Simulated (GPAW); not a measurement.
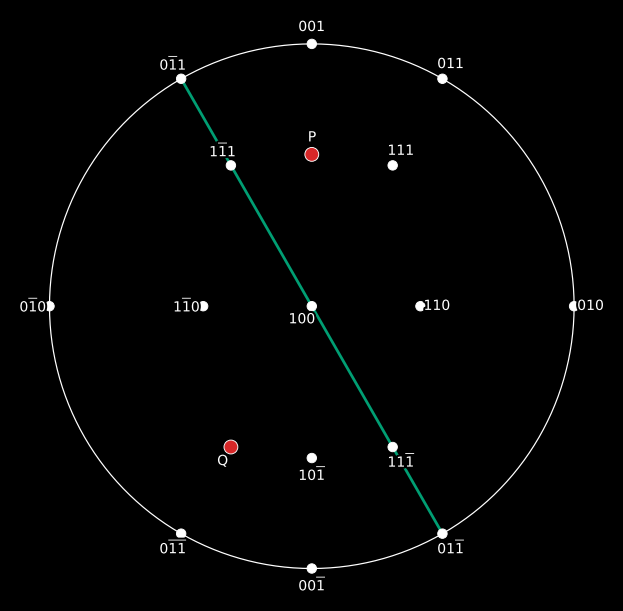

Crystal: TaO2, a cell listed in the Materials Project, as set up for an electronic-structure calculation. Stereographic projection of plane normals (upper hemisphere) centred on (1 0 0). The drawing is computed from the coordinates (standard cell, symmetry found to 0.002 Å).

a = 5.007 Å, b = 5.007 Å, c = 2.876 Å, α = 90.00°, β = 90.00°, γ = 90.00°.

> Index the poles marked P, Q.

P is (1 0 1), 60.1° from the centre; Q is (1 −1 −1), 63.5° from the centre.

> Which zone does the coloured great circle trace?

The zone [0 1 1]: its poles satisfy k + l = 0.

> What is the angle between the normals of (1 1 1) and (0 1 −1), and what are their d_hkl = 1/|g|?

116.8°; d = 2.232 Å and 2.494 Å.

Run time: the PBE single point behind this (6 atoms in its input) took 4.1 min of wall time on one thread of Arm Neoverse V1. The host was shared with other jobs.
